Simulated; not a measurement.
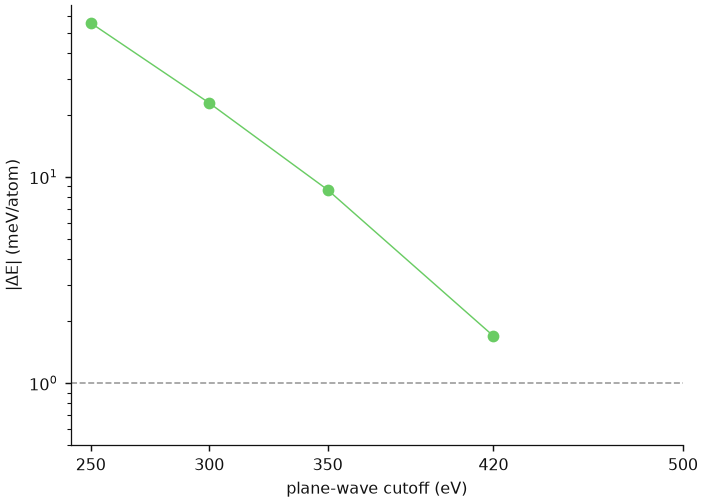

One cell, run at 5 values of the plane-wave cutoff (density cutoff scaled with it).
- system: H (Cmce, 4 atoms in the cell)
- method: unnamed code, DFT PBEsol, scalar-relativistic, plane waves, PAW; 6×6×6 k-mesh, Gaussian smearing of 0.02 eV
ΔE is the free energy less its value at the largest setting, 500 eV.
Dashed lines or grey bands mark the tolerance: 1 meV/atom.
The atoms sit off their equilibrium sites.

Question: From which setting is the free energy converged to 1 meV/atom?

Answer: The free energy at the last setting but one, 420 eV, is still more than 1 meV/atom from the largest setting's value, so the scan doesn't show it converged. It is off by 56 meV/atom at 250 eV, 8.7 meV/atom at 350 eV and 1.7 meV/atom at 420 eV (always above it). The smaller bases give higher energies, which fall towards the limit as the basis grows.

Run times: 5 timed runs behind this (PBEsol single point; inputs of 4 atoms) took 0.15 to 0.29 s of wall time each (median 0.21 s), on 2 threads (processor not recorded). The program was a development build.
